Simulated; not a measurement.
```xyz
9
Lattice="2.2282 1.2851 0.0124 -2.2282 1.2851 -0.0124 -0.1149 0.0000 22.7130" Properties=species:S:1:pos:R:3 pbc="T T T"
Zn   -0.0297    2.5663    6.3174
Zn    0.6747    1.2812   13.8925
Zn   -0.8491    1.2812   21.4553
Zn    0.7342    1.2812    1.2576
Zn   -0.7896    1.2812    8.8205
Zn   -0.0852    2.5663   16.3956
Zn   -0.7619    1.2812    3.7814
Zn   -0.0575    2.5663   11.3565
Zn    0.6470    1.2812   18.9316
```

Space group R-3m (the run itself found C2/m); a cell that goes back to a database of computed crystals (as listed there, or changed since), not necessarily the ambient phase.

Level of theory: Kohn-Sham DFT of a periodic cell, PBEsol, built-in PAW.

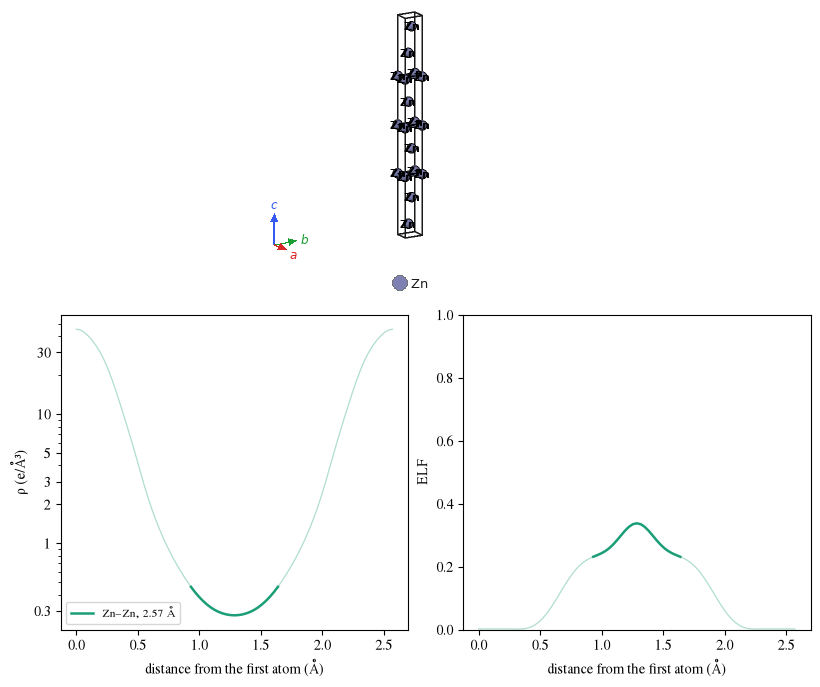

Zn. Valence electron density and electron localisation function along straight lines between neighbouring atoms. Thin, pale parts lie inside the atomic spheres. The structure is drawn too.

The density is the valence pseudo-density of a PAW calculation; it isn't the true density close to the nuclei.

### What can be read from the curves?

Zn–Zn (2.57 Å): ρ is about 0.28 e/Å³ halfway; the ELF is about 0.35 at the midpoint.

Time and hardware: the PBEsol cell relaxation behind this (3 atoms in its input) took 14 s of wall time on 2 threads of AMD EPYC 9R45 (Zen 5), with a peak memory of 0.5 GiB. Command: `dft run input.yaml --threads 2 --pin off --max-ram 5632MiB --backend cpu --events-out ev --progress --plain --runs-dir out`. The host was shared with other jobs. The program was a development build.
